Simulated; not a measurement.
A series of calculations on NaH

### Scan

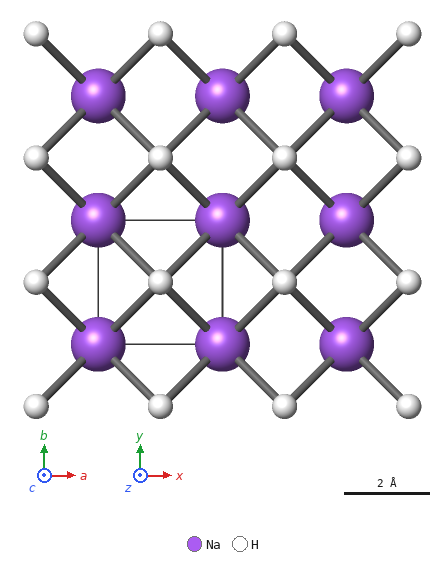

A scan of crystalline NaH (Pm-3m): the cell is strained along x and oppositely along y, with the atoms kept at their fractional coordinates. x, y and z are the Cartesian axes of the input. The picture shows the reference cell. A ball-and-stick model of the cell of the calculation, repeated 2 × 2 × 3 with one cell outlined, seen along the c axis.

Computed with DFT PBE, scalar-relativistic, plane waves, PAW. Settings: plane-wave cutoff 420 eV; k-point mesh 10 × 10 × 10; occupations gaussian; smearing width 0.05 eV; no spin polarisation. Energies (free energies at the smearing named) are counted from the cell as listed in its source, which wasn't relaxed.

```
Na H
1.0
     2.95512    0.00000    0.00000
     0.00000    2.95512    0.00000
     0.00000    0.00000    2.95512
Na H
1 1
Direct
  0.00000 0.00000 0.00000
  0.50000 0.50000 0.50000
```

### What energies does the calculation give (the strain: −0.0600, −0.0450, −0.0300, −0.0150, 0.0000, 0.0075, 0.0150, 0.0225, 0.0300, 0.0375, 0.0450, 0.0525, 0.0600)?

| strain | E − E(ref) (meV/atom) |
| --- | --- |
| −0.0600 | 33.1 |
| −0.0450 | 18.6 |
| −0.0300 | 8.2 |
| −0.0150 | 2.1 |
| 0.0000 | 0.0 |
| 0.0075 | 0.5 |
| 0.0150 | 2.1 |
| 0.0225 | 4.6 |
| 0.0300 | 8.2 |
| 0.0375 | 12.9 |
| 0.0450 | 18.6 |
| 0.0525 | 25.3 |
| 0.0600 | 33.1 |

Points that are alike by symmetry were computed once.

The lowest computed point lies at the strain 0.00 (0.0 meV/atom). The curvature at zero strain, (1/V) d²E/dε², is about 230 GPa; it is C₁₁ + C₂₂ − 2C₁₂ with clamped ions. The distortion takes the space group from Pm-3m to Pmmm. At the strain −0.06 the cell of the drawing goes a 2.955 → 2.778 Å, b 2.955 → 3.132 Å.

As a plot (hollow markers are points alike by symmetry):

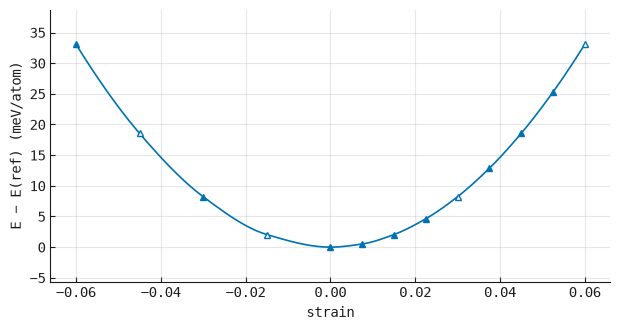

### Scan

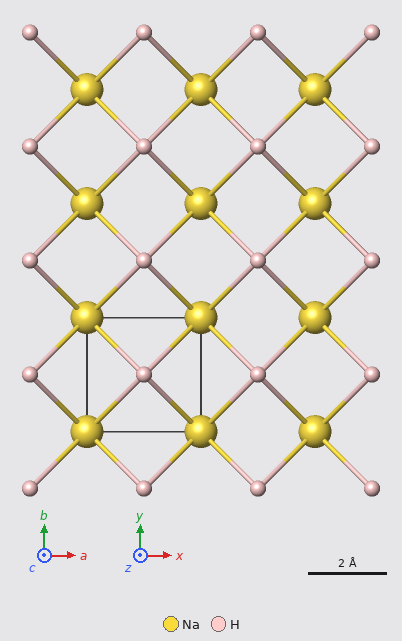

A crystal of NaH (Pm-3m): the cell is strained along x and oppositely along y, with the atoms kept at their fractional coordinates. x, y and z are the Cartesian axes of the input. The picture shows the reference cell. Style: ball-and-stick. Shown: the cell of the calculation, repeated 2 × 3 × 2 with one cell outlined, along the c axis.

These are results of DFT PBEsol, scalar-relativistic, plane waves, PAW, not measurements. (plane-wave cutoff 420 eV; k-point mesh 10 × 10 × 10; occupations gaussian; smearing width 0.05 eV; no spin polarisation). Energies (free energies at the smearing named) are counted from the cell as listed in its source, which wasn't relaxed.

```
Na H
1.0
     2.95512    0.00000    0.00000
     0.00000    2.95512    0.00000
     0.00000    0.00000    2.95512
Na H
1 1
Direct
  0.00000 0.00000 0.00000
  0.50000 0.50000 0.50000
```

Q: What energies does the calculation give (the strain: −0.040, −0.030, −0.020, −0.010, 0.000, 0.005, 0.010, 0.015, 0.020, 0.025, 0.030, 0.035, 0.040)?

A:
```tsv
strain	E − E(ref) (meV/atom)
−0.040	14.4
−0.030	8.1
−0.020	3.6
−0.010	0.9
0.000	0.0
0.005	0.2
0.010	0.9
0.015	2.0
0.020	3.6
0.025	5.6
0.030	8.1
0.035	11.0
0.040	14.4
```

Points that are alike by symmetry were computed once.

The lowest computed point lies at the strain 0.00 (0.0 meV/atom). The end points stand at 14.4 meV/atom (−0.04) and 14.4 meV/atom (0.04). The curvature at zero strain, (1/V) d²E/dε², is about 220 GPa; it is C₁₁ + C₂₂ − 2C₁₂ with clamped ions. The distortion takes the space group from Pm-3m to Pmmm. At the strain −0.04 the cell of the drawing goes a 2.955 → 2.837 Å, b 2.955 → 3.073 Å.

### Energy map

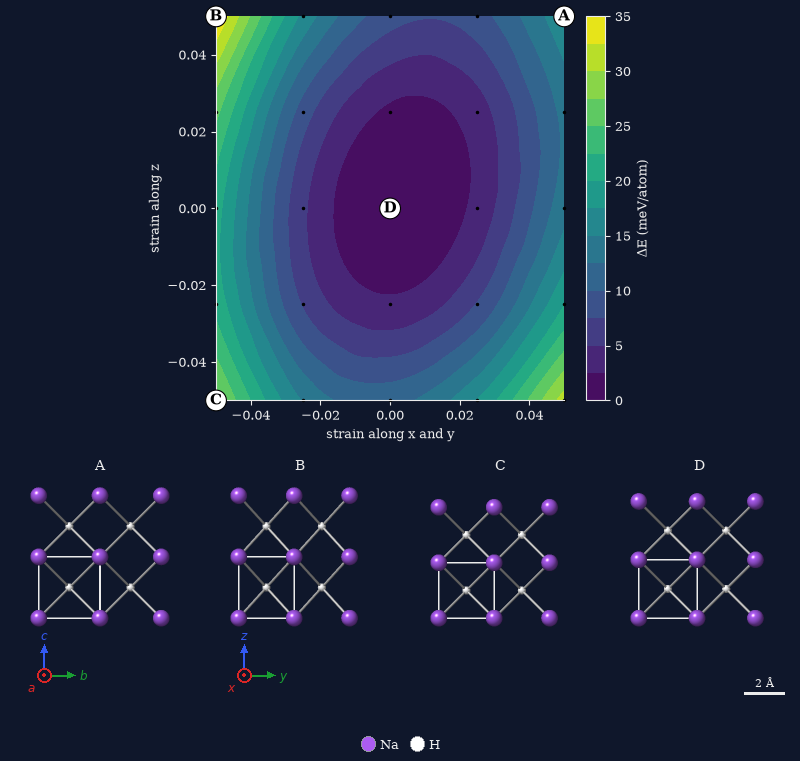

Solid NaH (Pm-3m): the cell is strained equally along x and y and separately along z, with the atoms kept at their fractional coordinates. x, y and z are the Cartesian axes of the input. The map is interpolated between the computed points (dots). The lettered frames are marked on it. The picture is a ball-and-stick view of the cell of the calculation, repeated 2 × 2 × 2 with one cell outlined, seen along the a axis.

Computed with DFT PBE, scalar-relativistic, plane waves, PAW. Set-up: plane-wave cutoff 420 eV; k-point mesh 10 × 10 × 10; occupations gaussian; smearing width 0.05 eV; no spin polarisation. Energies (free energies at the smearing named) are counted from the cell as listed in its source, which wasn't relaxed.

**Describe the energy landscape.**

In pairs of (strain along x and y; strain along z): the lowest computed point lies at (0.000, 0.000) (0.0 meV/atom), the highest at (−0.050, 0.050) (35.0 meV/atom). The valley is tilted: raising the in-plane strain is eased by raising the strain along z. Over the ranges scanned the energy rises more along the first axis, the in-plane strain. The pressure runs from −2.5 GPa at (0.050, 0.050) to 5.3 GPa at (−0.050, −0.050). The frames lie at A (0.050, 0.050): 16.8 meV/atom, B (−0.050, 0.050): 35.0 meV/atom, C (−0.050, −0.050): 28.2 meV/atom, D (0.000, 0.000): 0.0 meV/atom.

Wall-clock times with 2 atoms in the input, where recorded: PBE single point (33 runs), 1.2 to 4.1 s each; PBEsol single point (9 runs), 1.4 to 4.1 s each. They ran on one thread (processor not recorded). The times give a sense of scale, and aren't a controlled comparison. The program was a development build.
